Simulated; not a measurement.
## Electronic structure of CaH2Pd in real space

```xyz
4
Lattice="3.6301 0.0000 0.0000 0.0000 3.6301 0.0000 0.0000 0.0000 3.6701" Properties=species:S:1:pos:R:3 pbc="T T T"
Ca    1.8151    1.8151    1.8350
H     1.8151    0.0000    0.0000
H     0.0000    1.8151    0.0000
Pd    0.0000    0.0000    0.0000
```

Space group P4/mmm; a structure from a database of computed crystals, not necessarily the ambient phase; changed on purpose from its base cell (strained and moved within the space group); computed pressure about 3 GPa in this cell.

Level of theory: DFT PBE, scalar-relativistic, plane waves, PAW.

In a PAW calculation such maps are meaningful between the atoms, not at the nuclei.

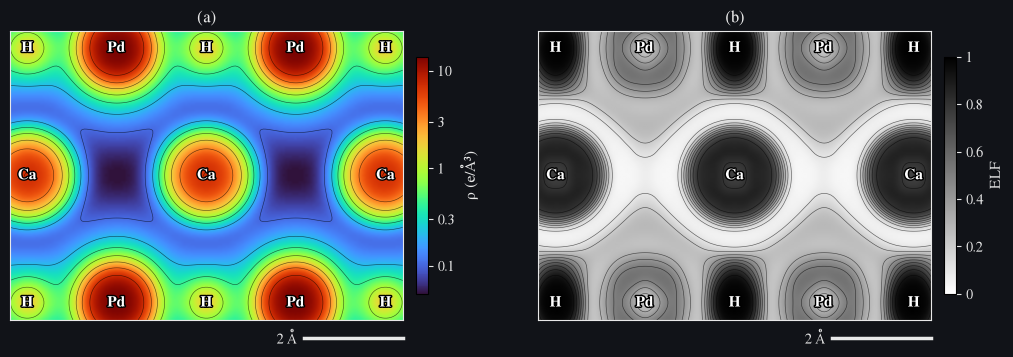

Figure 1. (a) valence electron density; (b) ELF on the (101̄) plane of the conventional cell.

What does the map show?

Answer.
- The section cuts through Ca, H and Pd sites.
- Pd–H (1.82 Å): ρ is about 1.1 e/Å³ halfway; the ELF climbs to about 1 towards the hydrogen.
- Ca–H (2.58 Å): the density is about 0.12 e/Å³ at the midpoint; the ELF climbs to about 1 towards the hydrogen.
- Between the atoms the lowest density in this plane is 0.05 e/Å³.
- The features right at Ca and Pd lie inside the PAW spheres, where the map follows smoothed inner orbitals and isn't to be read closely.

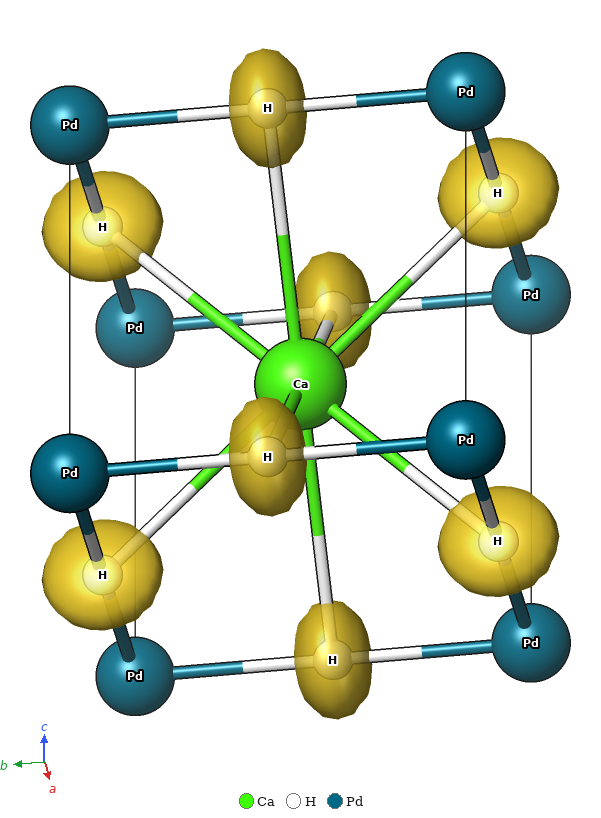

Figure 2. Isosurface of the ELF at 0.9 (yellow), seen at an oblique angle. Only the valence region is drawn (cores and ρ < 0.01 e/Å³ removed). Sticks mark near contacts.

What do the ELF domains correspond to?

Answer. The ELF exceeds this value in two regions around hydrogen nuclei, counted in one cell of 4 atoms. Any copies at cell faces, edges or corners count once.

Does the calculation give a band gap?

Answer. It is metallic or semimetallic at this level of theory: no gap opens.

The PBE single point behind this (4 atoms in its input) needed 23 s of wall time on one thread (processor not recorded). The command was `dft run input.yaml --threads 1 --pin off --max-ram 1331MiB --backend cpu --events-out ev --progress --plain --runs-dir out`. The program was a development build.
